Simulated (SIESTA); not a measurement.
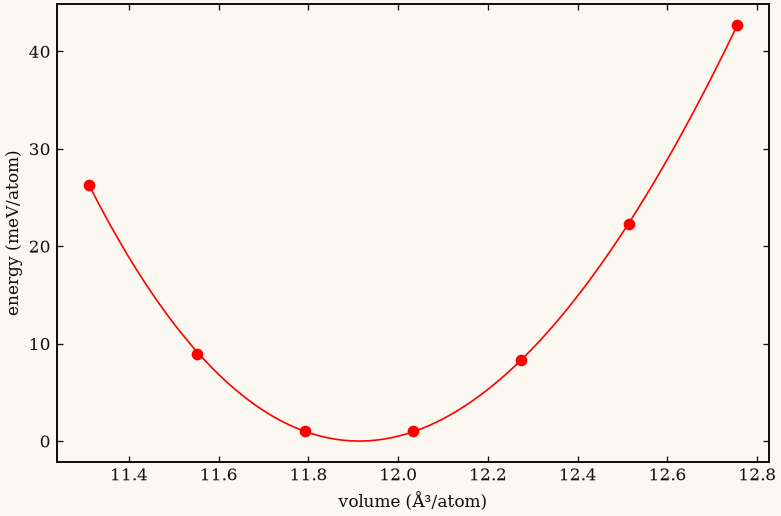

The figure shows the energy against volume for TaNi₃, space group Fmmm (No. 69).

Structure:
```xyz
4
Lattice="0.0000 2.5511 3.7045 2.5464 0.0000 3.7045 2.5464 2.5511 0.0000" Properties=species:S:1:pos:R:3 pbc="T T T"
Ta    0.0000    0.0000    0.0000
Ni    3.8196    3.8267    5.5568
Ni    1.2732    1.2756    1.8523
Ni    2.5464    2.5511    3.7045
```

How it was computed, with SIESTA 5.4.2: DFT in numerical atomic orbitals with pseudopotentials, collinear spins; energies at scaled volumes of the given cell, shape and fractions fixed, counted from the fit's minimum, third-order Birch-Murnaghan fit. Level: PBEsol, collinear spin.

k mesh 8×8×8; occupations Fermi–Dirac; smearing width 0.05 eV; potentials PseudoDojo 0.4 standard, converted to PSML, two zetas on semicore shells; program settings basis DZP, mesh cutoff 800 Ry.

From this curve and the settings, what does the calculation give for the pressure at the same points?

The pressure falls from 15.00 GPa at volume 11.31 Å³/atom to −15.17 GPa at 12.75 Å³/atom, and changes sign near 11.91 Å³/atom.

```json
{"volume (Å³/atom)": "11.31", "pressure (GPa)": "15.00"}
{"volume (Å³/atom)": "11.55", "pressure (GPa)": "8.23"}
{"volume (Å³/atom)": "11.79", "pressure (GPa)": "2.53"}
{"volume (Å³/atom)": "12.03", "pressure (GPa)": "-2.46"}
{"volume (Å³/atom)": "12.27", "pressure (GPa)": "-7.10"}
{"volume (Å³/atom)": "12.51", "pressure (GPa)": "-11.52"}
{"volume (Å³/atom)": "12.75", "pressure (GPa)": "-15.17"}
```

Note: mulliken charges of long orbitals; short basis over semicore shells; the atomic fractions, and in a volume scan the shape, are frozen while scaling, which makes layered, chain and framework solids too stiff.

Timing: the PBEsol equation of state behind this (4 atoms in its input) took 41 min of wall time on one thread of Arm Neoverse V1. The host was shared with other jobs.
